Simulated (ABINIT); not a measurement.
Run report: TiSi, geometry relaxation (part 1 of 3)

The run: geometry relaxation of TiSi (Amm2, 2 atoms in the cell). Method and program: Kohn-Sham DFT of a periodic cell, PBE with D3(BJ), JTH PAW PBE v2.0, no spin polarisation (ABINIT 10.8.3).

The structure derives from a Materials Project entry.

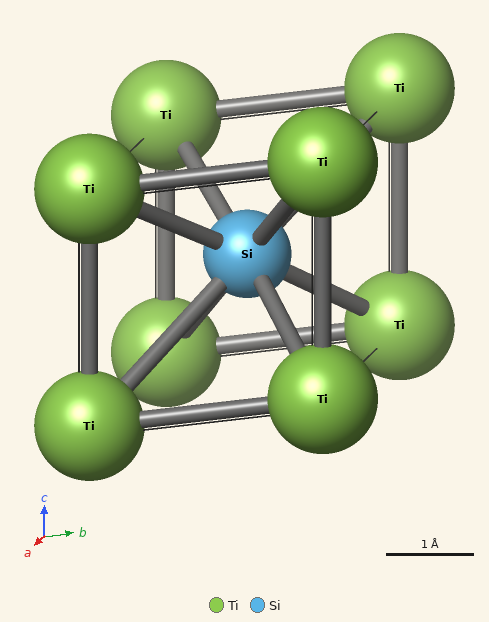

Figure 1. The starting structure (ball-and-stick view of the cell of the calculation, seen slightly off an axis). An atom can appear more than once, as a periodic image.

## Input
```
# Pseudopotentials
pp_dirpath "./"
pseudos "Ti.GGA_PBE-JTH.xml, Si.GGA_PBE-JTH.xml"

# Structure
acell 3.798949 2.8002737365 2.8002737365 Angstrom
rprim
     1.0000000000     0.0000000000     0.0000000000
     0.0000000000     0.6451858533     0.7640256637
     0.0000000000    -0.6451858533     0.7640256637
ntypat 2
znucl 22 14
natom 2
typat 1 2
xred
     0.0000000000     0.0448360000     0.0448360000
     0.5000000000     0.5566640000     0.5566640000
chkprim 0
chksymtnons 0
tolsym 1.0e-6

# Plane-wave basis
ecut 15.0
pawecutdg 30.0
pawxcdev 0

# k points
kptopt 1
ngkpt 7 10 10
nshiftk 1
shiftk 0.0 0.0 0.0

# Exchange and correlation
ixc 11
vdw_xc 7

# Bands and occupations
nband 12
occopt 3
tsmear 0.00183747

# SCF cycle
nstep 100
tolvrs 1.0e-9

# Output
iomode 3
prtwf 0
prtden 0
prteig 0
prtebands 0
enunit 2

# Relaxation
ionmov 22
ntime 60
tolmxf 0.0002
optcell 2
dilatmx 1.08
ecutsm 0.5
```

Launched with:
```bash
abinit run.abi > log 2>&1
```

## What the program printed
```
.Version 10.8.3 of ABINIT
 Symmetries : space group Am m 2 (# 38); Bravais oC (1-face-center ortho.)
================================================================================
 Values of the parameters that define the memory need of the present run
     intxc =       0    ionmov =      22      iscf =      17    lmnmax =      18
     lnmax =       6     mgfft =      30  mpssoang =       3    mqgrid =    3001
     natom =       2  nloc_mem =       2    nspden =       1   nspinor =       1
    nsppol =       1      nsym =       4    n1xccc =       1    ntypat =       2
    occopt =       3   xclevel =       2
       mpw =         716          nfft =       12000          nkpt =         124
 PAW method is used; the additional fine FFT grid is defined by:
   mgfftf=        40    nfftf =     36000
================================================================================
================================================================================

--------------------------------------------------------------------------------
------------- Echo of variables that govern the present computation ------------
--------------------------------------------------------------------------------
 -outvars: echo values of preprocessed input variables --------
            acell      7.1789731763E+00  5.2917504396E+00  5.2917504396E+00 Bohr
              amu      4.78800000E+01  2.80855000E+01
          chkprim           0
      chksymtnons           0
          dilatmx      1.08000000E+00
             ecut      1.50000000E+01 Hartree
           ecutsm      5.00000000E-01 Hartree
           enunit           2
           ionmov          22
                       outvar_i_n : Printing only first  50 k-points.
              ixc          11
                       outvar_i_n : Printing only first  50 k-points.
         kptrlatt        7    0    0      0   10    0      0    0   10
          kptrlen      5.02528122E+01
            natom           2
            nband          12
            ngfft          30      20      20
          ngfftdg          40      30      30
             nkpt         124
            nstep         100
             nsym           4
            ntime          60
           ntypat           2
                       prtocc : prtvol=0, do not print more k-points.
           occopt           3
          optcell           2
        pawecutdg      3.00000000E+01 Hartree
         pawxcdev           0
           prtden           0
        prtebands           0
           prteig           0
            prtwf           0
            rprim      1.0000000000E+00  0.0000000000E+00  0.0000000000E+00
                       0.0000000000E+00  6.4518585330E-01  7.6402566370E-01
                       0.0000000000E+00 -6.4518585330E-01  7.6402566370E-01
          spgroup          38
           tolmxf      2.00000000E-04
           tolsym      1.00000000E-06
           tolvrs      1.00000000E-09
           tsmear      1.83747000E-03 Hartree
            typat      1  2
           useylm           1
           vdw_xc           7
                       outvars : Printing only first  50 k-points.
           xangst      0.0000000000E+00 -5.0671155238E-18  1.9185154024E-01
                       1.8994745000E+00  3.4913000401E-17  2.3819441028E+00
            xcart      0.0000000000E+00 -9.5754605884E-18  3.6254686788E-01
                       3.5894865881E+00  6.5976008991E-17  4.5012220016E+00
             xred      0.0000000000E+00  4.4836000000E-02  4.4836000000E-02
                       5.0000000000E-01  5.5666400000E-01  5.5666400000E-01
            znucl       22.00000   14.00000

================================================================================

 chkinp: Checking input parameters for consistency.

================================================================================
== DATASET  1 ==================================================================

--- !DatasetInfo
iteration_state: {dtset: 1, }
dimensions: {natom: 2, nkpt: 124, mband: 12, nsppol: 1, nspinor: 1, nspden: 1, mpw: 716, }
cutoff_energies: {ecut:  15.0, pawecutdg:  30.0, }
electrons: {nelect:   1.60000000E+01, charge:   0.00000000E+00, occopt:   3.00000000E+00, tsmear:   1.83747000E-03, }
meta: {optdriver: 0, ionmov: 22, optcell: 2, iscf: 17, paral_kgb: 0, }
...

 Exchange-correlation functional for the present dataset will be:
  GGA: Perdew-Burke-Ernzerhof functional - ixc=11
  J.P.Perdew, K.Burke, M.Ernzerhof, PRL 77, 3865 (1996)

 Real(R)+Recip(G) space primitive vectors, cartesian coordinates (Bohr,Bohr^-1):
 R(1)=  7.1789732  0.0000000  0.0000000  G(1)=  0.1392957  0.0000000  0.0000000
 R(2)=  0.0000000  3.4141625  4.0430331  G(2)=  0.0000000  0.1464488  0.1236695
 R(3)=  0.0000000 -3.4141625  4.0430331  G(3)=  0.0000000 -0.1464488  0.1236695
 Unit cell volume ucvol=  1.9819095E+02 bohr^3
 Angles (23,13,12)=  8.03592231E+01  9.00000000E+01  9.00000000E+01 degrees

 Coarse grid specifications (used for wave-functions):

 getcut: wavevector=  0.0000  0.0000  0.0000  ngfft=  30  20  20
         ecut(hartree)=     17.496   => boxcut(ratio)=   2.00832

 Fine grid specifications (used for densities):

 getcut: wavevector=  0.0000  0.0000  0.0000  ngfft=  40  30  30
         ecut(hartree)=     34.992   => boxcut(ratio)=   2.09242

--- Pseudopotential description ------------------------------------------------
- pspini: atom type   1  psp file is ./Ti.GGA_PBE-JTH.xml
 Pseudopotential format is: paw10
 basis_size (lnmax)=  6 (lmn_size= 18), orbitals=   0   0   1   1   2   2
 Spheres core radius: rc_sph= 2.30802695
 Shapefunction is BESSEL type: shapef(r,l)=aa(1,l)*jl(q(1,l)*r)+aa(2,l)*jl(q(2,l)*r)
 Radius for shape functions =  2.01037111
 Compensation charge density is not taken into account in XC energy/potential

- pspini: atom type   2  psp file is ./Si.GGA_PBE-JTH.xml
 Pseudopotential format is: paw10
 basis_size (lnmax)=  4 (lmn_size=  8), orbitals=   0   0   1   1
 Spheres core radius: rc_sph= 1.90944987
 Shapefunction is BESSEL type: shapef(r,l)=aa(1,l)*jl(q(1,l)*r)+aa(2,l)*jl(q(2,l)*r)
 Radius for shape functions =  1.60149249
 Compensation charge density is not taken into account in XC energy/potential

   4.83644973E+02                                ecore*ucvol(ha*bohr**3)
--------------------------------------------------------------------------------

================================================================================

=== [ionmov=22] Limited-memory Broyden-Fletcher-Goldfarb-Shanno method
================================================================================

--- Iteration: ( 1/60) Internal Cycle: (1/1)
--------------------------------------------------------------------------------

---SELF-CONSISTENT-FIELD CONVERGENCE--------------------------------------------

--- !BeginCycle
iteration_state: {dtset: 1, itime: 1, icycle: 1, }
solver: {iscf: 17, nstep: 100, nline: 4, wfoptalg: 10, }
tolerances: {tolvrs: 1.00E-09, }
...

     iter   Etot(hartree)      deltaE(h)  residm     nres2
 ETOT  1  -61.689899157454    -6.169E+01 5.601E+00 6.117E+00
 ETOT  2  -62.717520694609    -1.028E+00 2.250E-01 7.006E-01
 ETOT  3  -62.715475136151     2.046E-03 1.321E-01 1.139E-01
 ETOT  4  -62.716181414909    -7.063E-04 2.171E-02 1.031E-01
 ETOT  5  -62.716117941193     6.347E-05 9.530E-03 3.286E-03
 ETOT  6  -62.716392885879    -2.749E-04 8.738E-03 1.260E-03
 ETOT  7  -62.716512558318    -1.197E-04 4.078E-03 1.123E-03
 ETOT  8  -62.716566114673    -5.356E-05 3.249E-03 7.755E-05
 ETOT  9  -62.716600567086    -3.445E-05 1.727E-03 4.403E-05
 ETOT 10  -62.716617960932    -1.739E-05 8.881E-04 2.870E-05
 ETOT 11  -62.716627960467    -1.000E-05 3.341E-04 1.582E-05
 ETOT 12  -62.716634017494    -6.057E-06 2.671E-04 4.122E-06
 ETOT 13  -62.716637781169    -3.764E-06 3.230E-04 5.804E-06
 ETOT 14  -62.716640189133    -2.408E-06 1.007E-04 8.507E-08
 ETOT 15  -62.716641758023    -1.569E-06 2.241E-04 4.156E-06
 ETOT 16  -62.716642803222    -1.045E-06 7.166E-05 3.445E-07
 ETOT 17  -62.716643509525    -7.063E-07 1.478E-04 3.204E-06
 ETOT 18  -62.716643993403    -4.839E-07 7.839E-05 8.635E-07
 ETOT 19  -62.716644329065    -3.357E-07 7.759E-05 2.541E-06
 ETOT 20  -62.716644563002    -2.339E-07 5.785E-05 1.034E-06
 ETOT 21  -62.716644728264    -1.653E-07 5.856E-05 1.596E-06
 ETOT 22  -62.716644846838    -1.186E-07 4.879E-05 1.113E-06
 ETOT 23  -62.716644931120    -8.428E-08 4.542E-05 1.624E-06
 ETOT 24  -62.716644992781    -6.166E-08 4.228E-05 1.610E-06
 ETOT 25  -62.716645037955    -4.517E-08 4.593E-05 2.650E-06
 ETOT 26  -62.716645069660    -3.170E-08 3.313E-05 2.313E-06
 ETOT 27  -62.716645086933    -1.727E-08 4.707E-05 5.170E-07
 ETOT 28  -62.716645102767    -1.583E-08 1.710E-05 1.974E-06
 ETOT 29  -62.716645117415    -1.465E-08 4.791E-05 3.985E-06
 ETOT 30  -62.716645123937    -6.522E-09 8.085E-06 1.277E-06
 ETOT 31  -62.716645142753    -1.882E-08 4.909E-05 1.270E-05
 ETOT 32  -62.716645148558    -5.805E-09 7.160E-06 1.364E-05
 ETOT 33  -62.716645149359    -8.007E-10 4.788E-05 1.037E-05
 ETOT 34  -62.716645140526     8.833E-09 8.334E-06 1.565E-07
 ETOT 35  -62.716645142526    -2.001E-09 4.672E-05 7.411E-09
 ETOT 36  -62.716645143959    -1.433E-09 7.274E-06 4.158E-10

 At SCF step   36       nres2   =  4.16E-10 < tolvrs=  1.00E-09 =>converged.

 Cartesian components of stress tensor (hartree/bohr^3)
  sigma(1 1)=  1.87315093E-04  sigma(3 2)=  0.00000000E+00
  sigma(2 2)=  2.00493574E-04  sigma(3 1)=  0.00000000E+00
  sigma(3 3)=  2.45921490E-04  sigma(2 1)=  0.00000000E+00

--- !ResultsGS
iteration_state: {dtset: 1, itime: 1, icycle: 1, }
comment   : Summary of ground state results
lattice_vectors:
- [  7.1789732,   0.0000000,   0.0000000, ]
- [  0.0000000,   3.4141625,   4.0430331, ]
- [  0.0000000,  -3.4141625,   4.0430331, ]
lattice_lengths: [   7.17897,    5.29175,    5.29175, ]
lattice_angles: [ 80.359,  90.000,  90.000, ] # degrees, (23, 13, 12)
lattice_volume:   1.9819095E+02
convergence: {deltae: -1.433E-09, res2:  4.158E-10, residm:  7.274E-06, diffor: null, }
etotal    :  -6.27166451E+01
entropy   :   0.00000000E+00
fermie    :   3.40391674E-01
cartesian_stress_tensor: # hartree/bohr^3
- [  1.87315093E-04,   0.00000000E+00,   0.00000000E+00, ]
- [  0.00000000E+00,   2.00493574E-04,   0.00000000E+00, ]
- [  0.00000000E+00,   0.00000000E+00,   2.45921490E-04, ]
pressure_GPa:  -6.2150E+00
xred      :
- [  0.0000E+00,   4.4836E-02,   4.4836E-02, Ti]
- [  5.0000E-01,   5.5666E-01,   5.5666E-01, Si]
cartesian_forces: # hartree/bohr
- [ -0.00000000E+00,  -1.29849855E-20,   8.42766341E-04, ]
- [ -0.00000000E+00,   1.29849855E-20,  -8.42766341E-04, ]
force_length_stats: {min:   8.42766341E-04, max:   8.42766341E-04, mean:   8.42766341E-04, }
...

 Integrated electronic density in atomic spheres:
 ------------------------------------------------
 Atom  Sphere_radius  Integrated_density
    1        2.30803         10.28413545
    2        1.90945          1.51383059

---OUTPUT-----------------------------------------------------------------------

 Cartesian coordinates (xcart) [bohr]
  0.00000000000000E+00 -9.57546058835798E-18  3.62546867884105E-01
  3.58948658814562E+00  6.59760089908509E-17  4.50122200160223E+00
 Reduced coordinates (xred)
  0.00000000000000E+00  4.48360000000000E-02  4.48360000000000E-02
  5.00000000000000E-01  5.56664000000000E-01  5.56664000000000E-01
 Cartesian forces (fcart) [Ha/bohr]; max,rms= 8.42766E-04 4.86571E-04 (free atoms)
 -0.00000000000000E+00 -1.29849854567869E-20  8.42766341291090E-04
 -0.00000000000000E+00  1.29849854567869E-20 -8.42766341291090E-04
 Gradient of E wrt nuclear positions in reduced coordinates (gred)
 -0.00000000000000E+00 -3.40733224856401E-03 -3.40733224856401E-03
 -0.00000000000000E+00  3.40733224856401E-03  3.40733224856401E-03
 Scale of Primitive Cell (acell) [bohr]
  7.17897317629124E+00  5.29175043955745E+00  5.29175043955745E+00
 Real space primitive translations (rprimd) [bohr]
  7.17897317629124E+00  0.00000000000000E+00  0.00000000000000E+00
  0.00000000000000E+00  3.41416252279653E+00  4.04303314171765E+00
  0.00000000000000E+00 -3.41416252279653E+00  4.04303314171765E+00
 Unitary Cell Volume (ucvol) [Bohr^3]=  1.98190949564925E+02
 Angles (23,13,12)= [degrees]
  8.03592230773818E+01  9.00000000000000E+01  9.00000000000000E+01
 Lengths [Bohr]
  7.17897317629124E+00  5.29175043979737E+00  5.29175043979737E+00
 Stress tensor in cartesian coordinates (strten) [Ha/bohr^3]
  1.87315093028797E-04  0.00000000000000E+00  0.00000000000000E+00
  0.00000000000000E+00  2.00493574131476E-04  0.00000000000000E+00
  0.00000000000000E+00  0.00000000000000E+00  2.45921490258542E-04
 Total energy (etotal) [Ha]= -6.27166451439594E+01

--- Iteration: ( 2/60) Internal Cycle: (1/1)
--------------------------------------------------------------------------------

---SELF-CONSISTENT-FIELD CONVERGENCE--------------------------------------------

--- !BeginCycle
iteration_state: {dtset: 1, itime: 2, icycle: 1, }
solver: {iscf: 17, nstep: 100, nline: 4, wfoptalg: 10, }
tolerances: {tolvrs: 1.00E-09, }
...
```

The PBE+D3(BJ) cell relaxation behind this (2 atoms in its input) took 3.5 min on one thread of Arm Neoverse V1. The host was shared, so the time is rough.
